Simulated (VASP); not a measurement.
## Single-point calculation of TiS2

The run: single-point calculation of TiS2 (P-3m1, 3 atoms in the cell). Method and program: DFT, plane waves, PAW, settings varied from a PBE run (VASP 6.6.1).

The structure derives from an entry of the Crystallography Open Database. The geometry comes from this level: r2scan-rvv10 (a point of a series of strains).

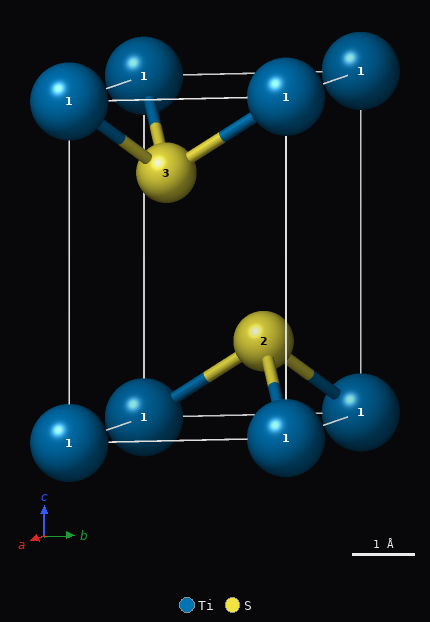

Figure 1. The structure as given in the input (ball-and-stick view of the cell of the calculation, seen slightly off an axis; atoms are numbered from 1 in the order of the input). An atom can appear more than once, as a periodic image. Near neighbours in the periodic cell (some may lie outside the picture): Ti has 6 S at 2.46 Å; S has 3 Ti at 2.46 Å.

Results in brief:

| quantity | value |
| --- | --- |
| outcome | converged |
| space group (tolerance 0.01 Å) | P-3m1 (164) |
| electrons treated | 24 |
| free energy | −16.5859 eV |
| Fermi energy | 5.227 eV |
| band gap | 0.60 eV |
| pressure | 0.55 GPa |
| largest force (length of the vector) | 0.376 eV/Å |
| hardware | 1 CPU thread, shared host |
| wall time | 82 s |
| peak memory | 0.22 GiB |

Notes:

Settings chosen away from the usual ones: LDAU = .TRUE.; LDAUTYPE = 2; LDAUL = 2 -1; LDAUU = 5.0 0; LDAUJ = 0 0; LMAXMIX = 4.

INCAR:
```
ENCUT = 520.000000
SIGMA = 0.020000
EDIFF = 1.00e-07
GGA = PE
PREC = Accurate
IBRION = -1
ISIF = 2
ISMEAR = -1
NBANDS = 19
NELM = 120
NSW = 0
LASPH = .TRUE.
LCHARG = .FALSE.
LWAVE = .FALSE.
LREAL = .FALSE.
LDAU = .TRUE.
LDAUTYPE = 2
LDAUL = 2 -1
LDAUU = 5.0 0
LDAUJ = 0 0
LMAXMIX = 4
```

KPOINTS:
```
KPOINTS created by Atomic Simulation Environment
0
Gamma
12 12 4
0 0 0
```

POSCAR:
```
Ti S
 1.0000000000000000
     3.5817985567342729   -0.0000000000288676    0.0000000000000000
    -1.7908992783421365    3.1019285413847526    0.0000000000000000
     0.0000000000000000    0.0000000000000000    5.5969053584999999
 Ti  S
   1   2
Cartesian
  0.0000000000000000  0.0000000000000000 -0.0000000000000000
  0.0000000000166670  2.0679523609135457  1.3348172459418914
  1.7908992783754702  1.0339761804423391  4.2620881125581098
```

Launched with:
```bash
mpirun -np 1 vasp_std
```

OSZICAR:
```
N       E                     dE             d eps       ncg     rms          rms(c)
DAV:   1     0.214724152682E+03    0.21472E+03   -0.11500E+04  2622   0.125E+03
DAV:   2    -0.823787869963E+00   -0.21555E+03   -0.20853E+03  2801   0.334E+02
DAV:   3    -0.212204554961E+02   -0.20397E+02   -0.20132E+02  3715   0.100E+02
DAV:   4    -0.219739047422E+02   -0.75345E+00   -0.75136E+00  3658   0.183E+01
DAV:   5    -0.220000879343E+02   -0.26183E-01   -0.26171E-01  3861   0.304E+00    0.142E+01
DAV:   6    -0.166846957391E+02    0.53154E+01   -0.22662E+01  3523   0.464E+01    0.849E+00
DAV:   7    -0.166078231823E+02    0.76873E-01   -0.56034E+00  3331   0.194E+01    0.516E+00
DAV:   8    -0.168814129101E+02   -0.27359E+00   -0.35665E+00  3177   0.152E+01    0.477E+00
DAV:   9    -0.165985358177E+02    0.28288E+00   -0.29111E+00  3308   0.135E+01    0.973E-01
DAV:  10    -0.165826681220E+02    0.15868E-01   -0.11242E-01  3041   0.262E+00    0.532E-01
DAV:  11    -0.166046971096E+02   -0.22029E-01   -0.11555E-01  4076   0.242E+00    0.103E+00
DAV:  12    -0.165859400487E+02    0.18757E-01   -0.73284E-02  3458   0.228E+00    0.160E-01
DAV:  13    -0.165860881852E+02   -0.14814E-03   -0.15095E-03  2997   0.261E-01    0.978E-02
DAV:  14    -0.165860031932E+02    0.84992E-04   -0.32249E-04  3503   0.115E-01    0.583E-02
DAV:  15    -0.165859491850E+02    0.54008E-04   -0.16035E-04  3671   0.105E-01    0.212E-02
DAV:  16    -0.165859471160E+02    0.20691E-05   -0.89118E-06  3384   0.227E-02    0.131E-02
DAV:  17    -0.165859468563E+02    0.25966E-06   -0.19903E-05  3377   0.404E-02    0.107E-02
DAV:  18    -0.165859457919E+02    0.10644E-05   -0.52401E-06  3053   0.231E-02    0.406E-03
DAV:  19    -0.165859456882E+02    0.10369E-06   -0.17578E-07  2258   0.377E-03    0.175E-03
DAV:  20    -0.165859456897E+02   -0.15311E-08   -0.15357E-07  2121   0.364E-03
   1 F= -.16585946E+02 E0= -.16585946E+02  d E =-.280239E-08
```

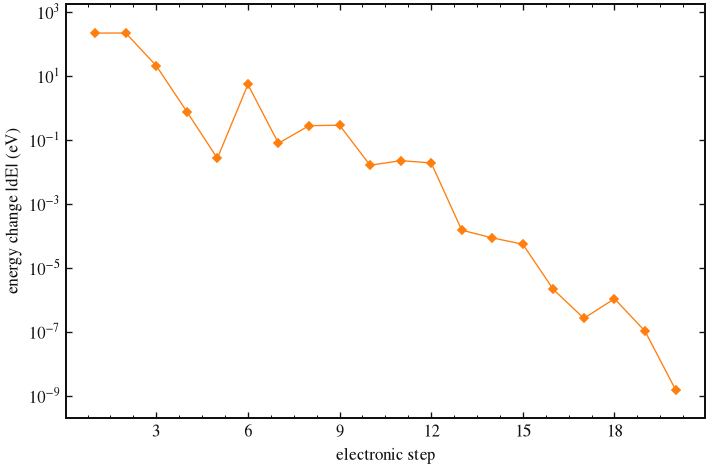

Figure 2. Convergence of the self-consistent field: energy change |dE| against the electronic step. It takes 20 electronic steps. The density is held fixed in the first few steps, and dE rises again when its update begins.

Parts of OUTCAR:
```
k-points           NKPTS =     69   k-points in BZ     NKDIM =     69   number of bands    NBANDS=     19

   NELECT =      24.0000    total number of electrons

   dimension x,y,z NGX =    28 NGY =   28 NGZ =   42
   dimension x,y,z NGXF=    56 NGYF=   56 NGZF=   84

  energy-cutoff  :      520.00
  volume of cell :       62.18
      direct lattice vectors                 reciprocal lattice vectors
     3.581798557 -0.000000000  0.000000000     0.279189347  0.161190045  0.000000000
    -1.790899278  3.101928541  0.000000000     0.000000000  0.322380089  0.000000000
     0.000000000  0.000000000  5.596905358     0.000000000  0.000000000  0.178670164

 k-points in reciprocal lattice and weights: KPOINTS created by Atomic Simulation Env
   0.00000000  0.00000000  0.00000000       0.002
   0.08333333  0.00000000  0.00000000       0.010
   0.16666667  0.00000000  0.00000000       0.010
   0.25000000  0.00000000  0.00000000       0.010
   0.33333333  0.00000000  0.00000000       0.010
   0.41666667  0.00000000  0.00000000       0.010
   0.50000000  0.00000000  0.00000000       0.005
   0.08333333  0.08333333  0.00000000       0.010
   0.16666667  0.08333333  0.00000000       0.021
   0.25000000  0.08333333  0.00000000       0.021
   0.33333333  0.08333333  0.00000000       0.021
   0.41666667  0.08333333  0.00000000       0.021
   0.16666667  0.16666667  0.00000000       0.010
   0.25000000  0.16666667  0.00000000       0.021
   0.33333333  0.16666667  0.00000000       0.021
   0.41666667  0.16666667  0.00000000       0.010
   0.25000000  0.25000000  0.00000000       0.010
   0.33333333  0.25000000  0.00000000       0.021
   0.33333333  0.33333333  0.00000000       0.003
   0.00000000  0.00000000  0.25000000       0.003
   0.08333333  0.00000000  0.25000000       0.010
  -0.00000000  0.08333333  0.25000000       0.010
   0.16666667  0.00000000  0.25000000       0.010
  -0.00000000  0.16666667  0.25000000       0.010
   0.25000000  0.00000000  0.25000000       0.010
  -0.00000000  0.25000000  0.25000000       0.010
   0.33333333  0.00000000  0.25000000       0.010
   0.00000000  0.33333333  0.25000000       0.010
   0.41666667  0.00000000  0.25000000       0.010
   0.00000000  0.41666667  0.25000000       0.010
   0.50000000  0.00000000  0.25000000       0.010
   0.08333333  0.08333333  0.25000000       0.021
   0.16666667  0.08333333  0.25000000       0.021
  -0.08333333  0.25000000  0.25000000       0.021
   0.25000000  0.08333333  0.25000000       0.021
  -0.08333333  0.33333333  0.25000000       0.021
   0.33333333  0.08333333  0.25000000       0.021
  -0.08333333  0.41666667  0.25000000       0.021
   0.41666667  0.08333333  0.25000000       0.021
  -0.08333333  0.50000000  0.25000000       0.021
   0.16666667  0.16666667  0.25000000       0.021
   0.25000000  0.16666667  0.25000000       0.021
  -0.16666667  0.41666667  0.25000000       0.021
   0.33333333  0.16666667  0.25000000       0.021
  -0.16666667  0.50000000  0.25000000       0.021
   0.41666667  0.16666667  0.25000000       0.021
   0.25000000  0.25000000  0.25000000       0.021
   0.33333333  0.25000000  0.25000000       0.021
  -0.25000000 -0.41666667  0.25000000       0.021
   0.33333333  0.33333333  0.25000000       0.007
   0.00000000  0.00000000  0.50000000       0.002
   0.08333333  0.00000000  0.50000000       0.010
   0.16666667  0.00000000  0.50000000       0.010
   0.25000000  0.00000000  0.50000000       0.010
   0.33333333  0.00000000  0.50000000       0.010
   0.41666667  0.00000000  0.50000000       0.010
   0.50000000  0.00000000  0.50000000       0.005
   0.08333333  0.08333333  0.50000000       0.010
   0.16666667  0.08333333  0.50000000       0.021
   0.25000000  0.08333333  0.50000000       0.021
   0.33333333  0.08333333  0.50000000       0.021
   0.41666667  0.08333333  0.50000000       0.021
   0.16666667  0.16666667  0.50000000       0.010
   0.25000000  0.16666667  0.50000000       0.021
   0.33333333  0.16666667  0.50000000       0.021
   0.41666667  0.16666667  0.50000000       0.010
   0.25000000  0.25000000  0.50000000       0.010
   0.33333333  0.25000000  0.50000000       0.021
   0.33333333  0.33333333  0.50000000       0.003

 E-fermi :   5.2266

 k-point     1 :       0.0000    0.0000    0.0000
  band No.  band energies     occupation
      1     -54.4504      2.00000
      2     -30.6233      2.00000
      3     -30.5606      2.00000
      4     -30.5606      2.00000
      5      -8.7331      2.00000
      6      -6.9618      2.00000
      7      -0.0255      2.00000
      8       1.6761      2.00000
      9       1.6761      2.00000
     10       4.4745      2.00000
     11       4.4745      2.00000
     12       4.9255      2.00000
     13       5.7325      0.00000
     14       5.7325      0.00000
     15       6.5557      0.00000
     16       8.1031      0.00000
     17       8.1031      0.00000
     18      10.2295      0.00000
     19      10.9560      0.00000

 k-point     2 :       0.0833    0.0000    0.0000
  band No.  band energies     occupation
      1     -54.4500      2.00000
      2     -30.6224      2.00000
      3     -30.5653      2.00000
      4     -30.5617      2.00000
      5      -8.6629      2.00000
      6      -6.9572      2.00000
      7       0.0595      2.00000
      8       1.5858      2.00000
      9       1.7024      2.00000
     10       3.9528      2.00000
     11       4.2342      2.00000
     12       4.9122      2.00000
     13       5.8458      0.00000
     14       5.9742      0.00000
     15       6.6211      0.00000
     16       7.8995      0.00000
     17       8.0363      0.00000
     18      10.6841      0.00000
     19      11.2853      0.00000

 k-point     3 :       0.1667    0.0000    0.0000
  band No.  band energies     occupation
      1     -54.4490      2.00000
      2     -30.6202      2.00000
      3     -30.5781      2.00000
      4     -30.5646      2.00000
      5      -8.4614      2.00000
      6      -6.9472      2.00000
      7       0.3056      2.00000
      8       1.3753      2.00000
      9       1.7745      2.00000
     10       2.9453      2.00000
     11       3.7975      2.00000
     12       4.7319      2.00000
     13       5.8739      0.00000
     14       6.3794      0.00000
     15       6.7728      0.00000
     16       7.7051      0.00000
     17       7.9214      0.00000
     18      11.4329      0.00000
     19      12.1143      0.00000

 k-point     4 :       0.2500    0.0000    0.0000
  band No.  band energies     occupation
      1     -54.4476      2.00000
      2     -30.6172      2.00000
      3     -30.5954      2.00000
      4     -30.5687      2.00000
      5      -8.1566      2.00000
      6      -6.9424      2.00000
      7       0.6714      2.00000
      8       1.1288      2.00000
      9       1.8732      2.00000
     10       1.9565      2.00000
     11       3.3871      2.00000
     12       4.2450      2.00000
     13       5.8024      0.00000
     14       6.6342      0.00000
     15       6.9319      0.00000
     16       7.7531      0.00000
     17       7.9332      0.00000
     18      11.6345      0.00000
     19      12.7770      0.00000

 k-point     5 :       0.3333    0.0000    0.0000
  band No.  band energies     occupation
      1     -54.4463      2.00000
      2     -30.6151      2.00000
      3     -30.6117      2.00000
      4     -30.5727      2.00000
      5      -7.7981      2.00000
      6      -6.9610      2.00000
      7       0.5886      2.00000
      8       1.1740      2.00000
      9       1.4604      2.00000
     10       1.9718      2.00000
     11       3.0693      2.00000
     12       3.5906      2.00000
     13       5.7103      0.00000
     14       6.6809      0.00000
     15       7.0101      0.00000
     16       7.8817      0.00000
     17       8.1064      0.00000
     18      11.4952      0.00000
     19      12.4498      0.00000

 [... the levels of 63 k-points are left out ...]

 k-point    69 :       0.3333    0.3333    0.5000
  band No.  band energies     occupation
      1     -54.4442      2.00000
      2     -30.6095      2.00000
      3     -30.6088      2.00000
      4     -30.6088      2.00000
      5      -7.0706      2.00000
      6      -7.0706      2.00000
      7       0.5598      2.00000
      8       0.5598      2.00000
      9       0.8918      2.00000
     10       2.0013      2.00000
     11       2.8258      2.00000
     12       2.8258      2.00000
     13       6.2908      0.00000
     14       6.8055      0.00000
     15       6.8055      0.00000
     16       7.9618      0.00000
     17       7.9618      0.00000
     18      12.6328      0.00000
     19      12.6328      0.00000

  Total       -0.6226242     -0.6226242      1.8799746      0.0000000      0.0000000     -0.0000000
  in kB      -16.0418961    -16.0418961     48.4374920      0.0000000      0.0000000     -0.0000000
  external PRESSURE =       5.4512332 kB  Pullay stress =       0.0000000 kB

 POSITION                                       TOTAL-FORCE (eV/Angst)
 -----------------------------------------------------------------------------------
      0.00000      0.00000      0.00000        -0.000000      0.000000      0.000000
      0.00000      2.06795      1.33482         0.000000     -0.000000      0.375982
      1.79090      1.03398      4.26209        -0.000000      0.000000     -0.375982
 -----------------------------------------------------------------------------------
    total drift:                                0.000000      0.000000     -0.000000

  FREE ENERGIE OF THE ION-ELECTRON SYSTEM (eV)
  ---------------------------------------------------
  free  energy   TOTEN  =       -16.5859456897 eV

  energy  without entropy=      -16.5859456869  energy(sigma->0) =      -16.58594569
```

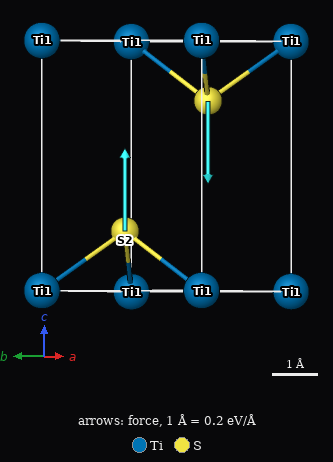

Figure 3. Forces on the atoms as teal arrows (ball-and-stick view of the cell of the calculation, seen at an oblique angle; atoms are numbered from 1 in the order of the input). The largest act on S2, S3 (0.38 eV/Å). The geometry is not a stationary point of this energy.

Hardware: one MPI rank of Intel Xeon Platinum 8488C. The machine was shared with other jobs.
